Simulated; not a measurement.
AlAs: geometry relaxation (part 3 of 3)

Continued. System: AlAs (slab, 16 atoms in the cell). Method: DFT PBE+D3(BJ), scalar-relativistic, plane waves, PAW, no spin polarisation; cutoff 420 eV, 2×2×1 k-mesh, Gaussian smearing of 0.05 eV. The structure derives from an entry of the Crystallography Open Database. The input holds or restrains some coordinates. It belongs to a series of runs on one base structure; here: clean slab, lower planes held.

Geometry of the input (Å; fractional positions):
```
8.0104  0.0000  0.0000
-4.0052  6.9372  0.0000
0.0000  0.0000  20.0878
As 0.5000  0.0000  0.3983
As 0.5000  0.5000  0.3983
As 0.0000  0.0000  0.3983
As 0.0000  0.5000  0.3983
Al 0.1667  0.8333  0.4390
Al 0.1667  0.3333  0.4390
Al 0.6667  0.8333  0.4390
Al 0.6667  0.3333  0.4390
As 0.6667  0.8333  0.5610
As 0.6667  0.3333  0.5610
As 0.1667  0.8333  0.5610
As 0.1667  0.3333  0.5610
Al 0.3333  0.6667  0.6017
Al 0.3333  0.1667  0.6017
Al 0.8333  0.6667  0.6017
Al 0.8333  0.1667  0.6017
```

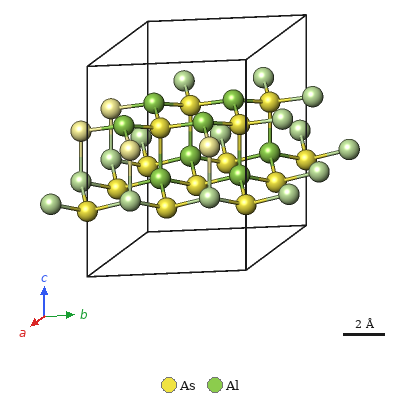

The geometry at step 4 of the log (ball-and-stick view of the cell of the calculation, with the vacuum cut short, seen slightly off an axis; neighbours outside the cell are drawn fainter).

**Trajectory as extended XYZ, continued**
```
16
Lattice="8.0104 0.0000 0.0000 -4.0052 6.9372 0.0000 0.0000 0.0000 20.0878" Properties=species:S:1:pos:R:3:forces:R:3 step=3 energy=-43152.47958
As    4.0052    0.0000    8.0000    0.0000   0.0000   0.7053
As    2.0026    3.4686    8.0000    0.0000   0.0000   0.7053
As    0.0000    0.0000    8.0000    0.0000   0.0000   0.7053
As   -2.0026    3.4686    8.0000    0.0000   0.0000   0.7053
Al   -2.0026    5.7810    8.8176    0.0000   0.0000  -0.7345
Al    0.0000    2.3124    8.8176    0.0000   0.0000  -0.7345
Al    2.0026    5.7810    8.8176    0.0000   0.0000  -0.7345
Al    4.0052    2.3124    8.8176    0.0000   0.0000  -0.7345
As    2.0026    5.7810   11.4599    0.0000   0.0000   0.0989
As    4.0052    2.3124   11.4599    0.0000   0.0000   0.0989
As   -2.0026    5.7810   11.4599    0.0000   0.0000   0.0989
As    0.0000    2.3124   11.4599    0.0000   0.0000   0.0989
Al    0.0000    4.6248   12.0593    0.0000   0.0000  -0.0703
Al    2.0026    1.1562   12.0593    0.0000   0.0000  -0.0703
Al    4.0052    4.6248   12.0593    0.0000   0.0000  -0.0703
Al    6.0078    1.1562   12.0593    0.0000   0.0000  -0.0703
16
Lattice="8.0104 0.0000 0.0000 -4.0052 6.9372 0.0000 0.0000 0.0000 20.0878" Properties=species:S:1:pos:R:3:forces:R:3 step=4 energy=-43152.48574
As    4.0052    0.0000    8.0000    0.0000   0.0000   0.7112
As    2.0026    3.4686    8.0000    0.0000   0.0000   0.7112
As    0.0000    0.0000    8.0000    0.0000   0.0000   0.7112
As   -2.0026    3.4686    8.0000    0.0000   0.0000   0.7112
Al   -2.0026    5.7810    8.8176    0.0000   0.0000  -0.7145
Al    0.0000    2.3124    8.8176    0.0000   0.0000  -0.7145
Al    2.0026    5.7810    8.8176    0.0000   0.0000  -0.7145
Al    4.0052    2.3124    8.8176    0.0000   0.0000  -0.7145
As    2.0026    5.7810   11.4739    0.0000   0.0000   0.0067
As    4.0052    2.3124   11.4739    0.0000   0.0000   0.0067
As   -2.0026    5.7810   11.4739    0.0000   0.0000   0.0067
As    0.0000    2.3124   11.4739    0.0000   0.0000   0.0067
Al    0.0000    4.6248   12.0365    0.0000   0.0000  -0.0034
Al    2.0026    1.1562   12.0365    0.0000   0.0000  -0.0034
Al    4.0052    4.6248   12.0365    0.0000   0.0000  -0.0034
Al    6.0078    1.1562   12.0365    0.0000   0.0000  -0.0034
```

**Key numbers**

| quantity | value |
| --- | --- |
| outcome | converged under the restraints of the input |
| electrons treated | 144 |
| free energy | −43152.4857 eV |
| vacuum level above the Fermi level, top face | 2.83 eV |
| vacuum level above the Fermi level, bottom face | 5.43 eV |
| Fermi energy | −0.416 eV |
| gap on the k-point mesh | 0.26 eV |
| final volume | 1116.27 Å³ |
| work function (upper face) | 2.83 eV |
| largest force (length of the vector) at the end, held atoms and coordinates included | 0.714 eV/Å |
| hardware | 4 threads of AMD EPYC (Zen 3), 189 GiB of memory available, shared host |
| wall time | 44 s (CPU time 2.3 min) |
| peak memory | 1.5 GiB |
